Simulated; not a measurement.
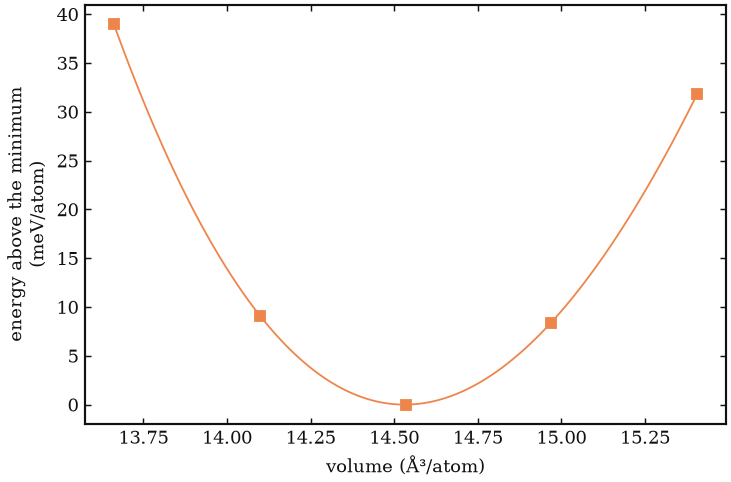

The picture above shows the energy above the minimum against volume for MoP, space group P-6m2 (No. 187).

Cell as given: a = 3.241 Å, b = 3.241 Å, c = 3.195 Å, α = 90.00°, β = 90.00°, γ = 120.00°; 2 atoms.

Computed with an electronic-structure code: third-order Birch-Murnaghan fit to density functional energies at scaled volumes of the given relaxed cell, shape and atoms relaxed at each volume; energies count from the fitted minimum; plane waves with PAW datasets, Γ-centred k mesh. Level: PBE, no spin polarisation.

wave cutoff 420 eV; k mesh 18×18×14; occupations Gaussian; smearing width 0.1 eV.

Tabulate the plotted points.

```json
{"volume (Å³/atom)": "13.662", "energy above the minimum (meV/atom)": "39.0"}
{"volume (Å³/atom)": "14.098", "energy above the minimum (meV/atom)": "9.1"}
{"volume (Å³/atom)": "14.534", "energy above the minimum (meV/atom)": "0.0"}
{"volume (Å³/atom)": "14.970", "energy above the minimum (meV/atom)": "8.4"}
{"volume (Å³/atom)": "15.406", "energy above the minimum (meV/atom)": "31.8"}
```

Wall times with 2 atoms in the input, where recorded: PBE fixed-volume relaxation (4 runs), 34 to 37 s each; PBE cell relaxation, 40 s. They ran on one thread of Arm Neoverse V2. The times give a sense of scale, and aren't a controlled comparison. The hosts were shared, and the program was a development build.
